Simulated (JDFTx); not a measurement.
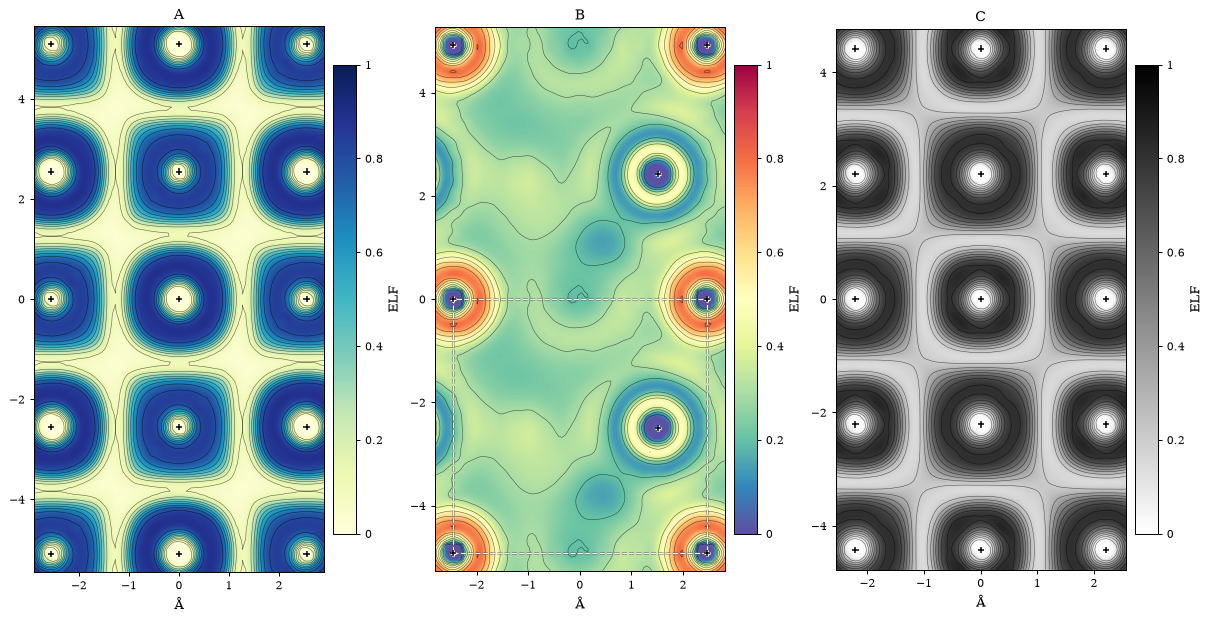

The ELF of 3 systems, each on a plane through atoms (crosses mark nuclei in the plane).

All numbers below come from JDFTx, Kohn-Sham DFT of a periodic cell, PBEsol, PseudoDojo-SR-PBEsol-0.4.1-standard.

System 1: TaN, the (100) plane of the conventional cell. Space group Fm-3m; a cell that goes back to a database of computed crystals (as listed there, or changed since), not necessarily the ambient phase; computed pressure about −11 GPa in this cell.

```cif
data_structure
_symmetry_space_group_name_H-M 'P 1'
_symmetry_Int_Tables_number 1
_cell_length_a 4.4226
_cell_length_b 4.4226
_cell_length_c 4.4226
_cell_angle_alpha 90.000
_cell_angle_beta 90.000
_cell_angle_gamma 90.000
_cell_volume 86.51
loop_
_atom_site_label
_atom_site_type_symbol
_atom_site_fract_x
_atom_site_fract_y
_atom_site_fract_z
_atom_site_occupancy
Ta1 Ta 0.50000 0.00000 0.00000 1
Ta2 Ta 0.00000 0.50000 0.00000 1
Ta3 Ta 0.00000 0.00000 0.50000 1
Ta4 Ta 0.50000 0.50000 0.50000 1
N1 N 0.00000 0.00000 0.00000 1
N2 N 0.50000 0.50000 0.00000 1
N3 N 0.50000 0.00000 0.50000 1
N4 N 0.00000 0.50000 0.50000 1
```

System 2: GaPt, the (010) plane of the conventional cell. Space group P2₁3; a cell that goes back to a database of computed crystals (as listed there, or changed since), not necessarily the ambient phase; computed pressure about −2 GPa in this cell.

System 3: SrO, the (010) plane of the conventional cell. Space group Fm-3m.

```xyz
8
Lattice="5.0982 0.0000 0.0000 0.0000 5.0982 0.0000 0.0000 0.0000 5.0982" Properties=species:S:1:pos:R:3 pbc="T T T"
Sr    2.5491    0.0000    0.0000
Sr    0.0000    2.5491    0.0000
Sr    0.0000    0.0000    2.5491
Sr    2.5491    2.5491    2.5491
O     0.0000    0.0000    0.0000
O     2.5491    2.5491    0.0000
O     2.5491    0.0000    2.5491
O     0.0000    2.5491    2.5491
```

> Which map belongs to which system?

Panel A is system 3, SrO: the plane holds Sr and O. Sr–O (2.55 Å): the ELF is about 0.10 at the midpoint: an ionic contact with no shared pair. Panel B is system 2, GaPt: the plane holds Pt and Ga. Ga–Pt (2.60 Å): the ELF is about 0.35 at the midpoint. Panel C is system 1, TaN: the plane holds Ta and N. Ta–N (2.21 Å): the ELF peaks at about 0.80 in the valence shell of N, 0.6 Å from its nucleus, and is about 0.15 at the midpoint (no localised pair shows between them).

Wall times: PBEsol equation of state (2 runs, 2 atoms), 28 to 69 s each; PBEsol single point (8 atoms), 15 min. They ran on one thread of various AMD EPYC and Intel Xeon processors. Launch command of the longest: `jdftx -c 1 -i GaPt.in -o GaPt.out`. This isn't a like-for-like benchmark. The hosts were shared, so the times are rough.
